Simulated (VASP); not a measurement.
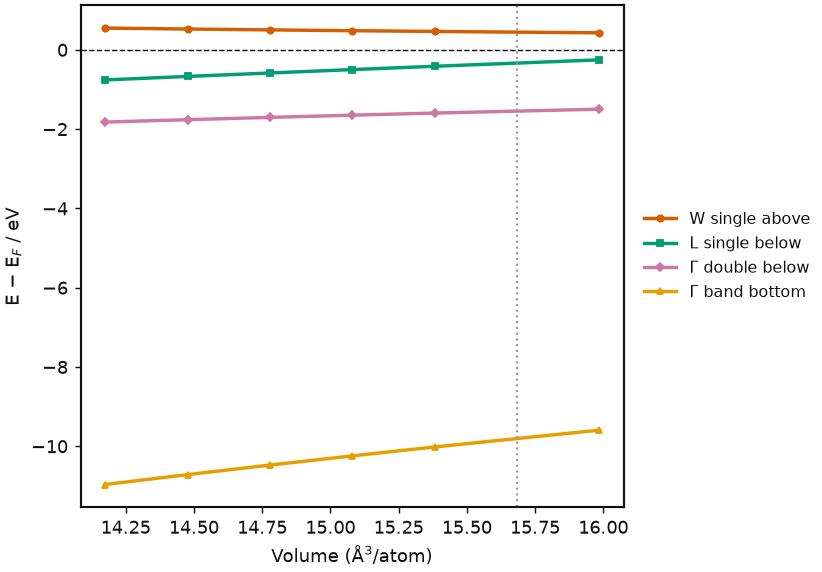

Levels at named k points against volume, from the Fermi level of each run. Each is named by its point, its degeneracy (spin aside) and its side of the Fermi level at the middle volume, where it is the nearest level on that side; the band bottom is the lowest valence level above the core-like shells. One run is left out (dotted line).

System: fcc Pt, space group Fm-3m, 1 atom in the primitive cell. The cell is scaled at fixed shape and fractional positions; at the middle volume, cubic a = 3.922 Å. Method: PBE, VASP PAW PBE potentials, release 64 (Pt), no spin polarisation, no spin-orbit coupling, 12×12×12 k mesh, 520 eV cutoff, Fermi-Dirac smearing of 0.05 eV (VASP 6.6.1).

| volume | W single above (eV) | L single below (eV) | Γ double below (eV) | Γ band bottom (eV) |
| --- | --- | --- | --- | --- |
| 14.18 Å³/atom | 0.55 | −0.76 | −1.82 | −10.96 |
| 14.48 Å³/atom | 0.53 | −0.67 | −1.76 | −10.71 |
| 14.78 Å³/atom | 0.50 | −0.58 | −1.70 | −10.47 |
| 15.08 Å³/atom | 0.48 | −0.50 | −1.65 | −10.24 |
| 15.38 Å³/atom | 0.46 | −0.41 | −1.59 | −10.02 |
| 15.98 Å³/atom | 0.43 | −0.25 | −1.50 | −9.59 |

**Estimate the levels at 15.68 Å³/atom.**

Fits against the logarithm of the volume give +0.45 eV for W single above, −0.33 eV for L single below, −1.54 eV for Γ double below and −9.80 eV for Γ band bottom. The run gives +0.45, −0.33, −1.54 and −9.80 eV; the largest miss is under 0.01 eV.

**How does the occupied bandwidth scale with volume?**

The Fermi level lies 10.96 eV above the band bottom at the smallest volume and 9.59 eV at the largest, a power law of about V^−1.11.

Spin-orbit coupling is left out, which matters for Pt. The Fermi level is that of this mesh and smearing. The pressure runs from 32 to −5 GPa along the series.

Wall time of the runs: PBE single point, 6.1 s; PBE equation of state (6 runs), 6.3 to 9.7 s each. They ran on one MPI rank of AMD EPYC 9R45 (Zen 5). Launch command: `mpirun -np 1 vasp_std > vasp.out`. This isn't a like-for-like benchmark. The hosts were shared with other jobs, which can slow a run.
